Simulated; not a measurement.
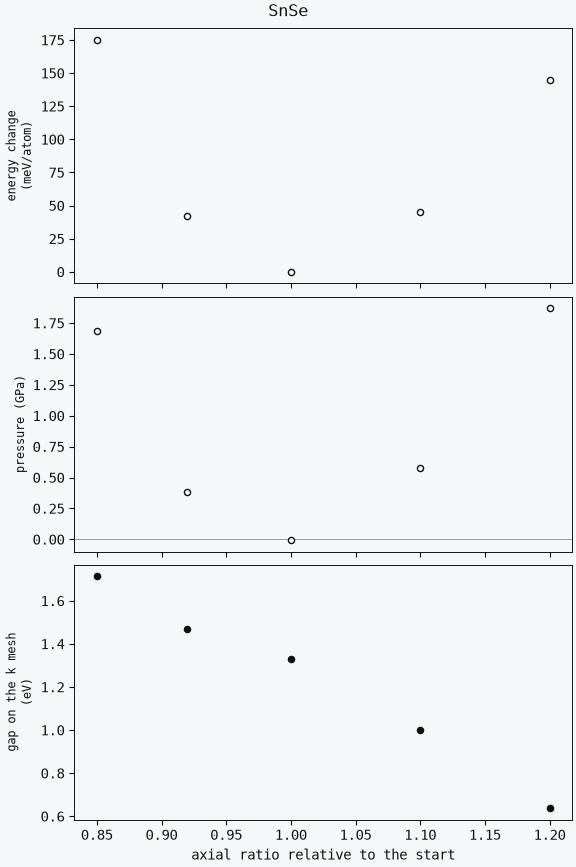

The figure shows the energy change, pressure and gap on the k mesh against relative axial ratio for SnSe, space group P4/nmm (No. 129).

Structure:
```
CELL_PARAMETERS angstrom
4.28609 0.00000 0.00000
0.00000 4.28609 0.00000
0.00000 0.00000 10.98985
ATOMIC_POSITIONS crystal
Sn 0.50000 0.00000 0.37139
Sn 0.00000 0.50000 0.62861
Se 0.50000 0.00000 0.61509
Se 0.00000 0.50000 0.38491
```

How it was computed, with an electronic-structure code: deformation of a crystal at fixed volume, lengths along the axis scaled against those across it, fractional coordinates fixed, by plane-wave density functional theory with PAW datasets, free energies less that of the undisturbed cell, pressure positive in compression; scalar-relativistic. Level: r2SCAN, no spin polarisation.

- wave cutoff: 500 eV
- k mesh: 8×8×4
- occupations: Gaussian
- smearing width: 0.05 eV
- k shift: (0, 0, 0) (mesh steps)
- start: relaxed
- path: tetragonal
- axis direction: (0, 0, 1) (Cartesian unit vector)

Where is the energy change lowest, and are there other minima?

The lowest computed point is at relative axial ratio 1.00 (0 meV/atom), and no other minimum shows among the points.

How does the pressure vary with relative axial ratio?

It goes from 1.687 GPa at relative axial ratio 0.85 to 1.871 GPa at 1.20, not monotonically, with a low of −0.005 GPa at 1.00.

Does the gap close anywhere in the range?

It stays open and runs from 1.714 eV at relative axial ratio 0.85 to 0.638 eV at 1.20.

Caveats: the atomic fractions, and in a volume scan the shape, are frozen while scaling, which makes layered, chain and framework solids too stiff.

Run times: 5 of the runs behind this (r2SCAN single point; inputs of 4 atoms) needed 25 to 33 s of wall time each (median 26 s), on one thread of Intel Xeon Platinum 8488C (Sapphire Rapids). Launch command: `dft run input.yaml --threads 1 --pin off --max-ram 2560MiB --backend cpu --events-out ev --progress --plain --runs-dir out`. The hosts were shared, so the times are rough. The program was a development build.
